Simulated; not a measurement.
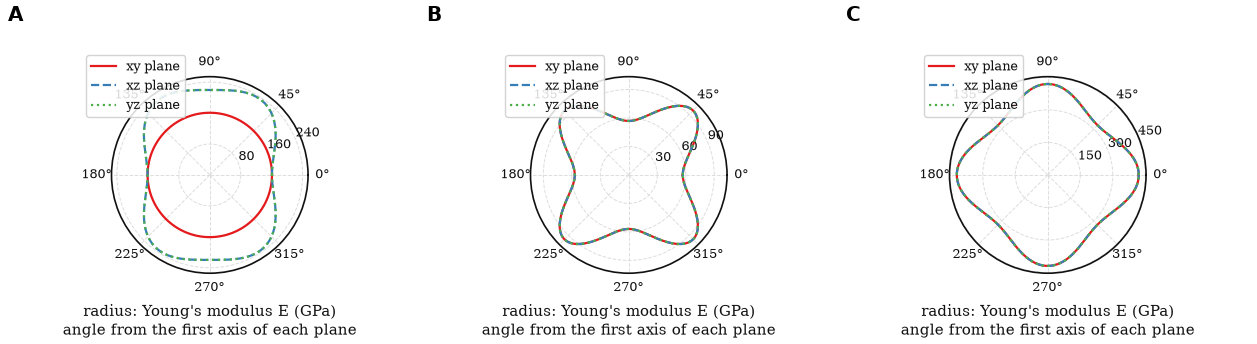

Each panel shows the Young's modulus as a function of direction in the xy, xz and yz planes for one of these solids: Hf₂S, P6_3/mmc (No. 194), 18.9 Å³/atom, ions relaxed; Mo, Im-3m (No. 229), 15.1 Å³/atom, ions relaxed; ZnS, F-43m (No. 216), 18.5 Å³/atom, ions relaxed.

Method: elastic stress-strain coefficients at zero temperature from small strains of the given cell, Voigt order xx yy zz yz xz xy, Cartesian axes of the cell vectors; plane waves with PAW datasets, Γ-centred k mesh. Level: PBEsol, no spin polarisation.

Question: Match the panels to the solids.

Answer: A is Hf₂S (E along x, y, z: 161, 161, 220 GPa); B is ZnS (E along x, y, z: 56.9, 56.9, 56.9 GPa); C is Mo (E along x, y, z: 420, 420, 420 GPa).

For Hf₂S, limits of the calculation: metal sensitive to the k mesh.

For Mo, limits of the calculation: metal sensitive to the k mesh.

Run times: 3 timed runs behind this (PBEsol elastic-constant) took 31 s to 13 min of wall time each, on 1 to 2 threads of various AMD EPYC and Intel Xeon processors. The hosts were shared, and the program was a development build.
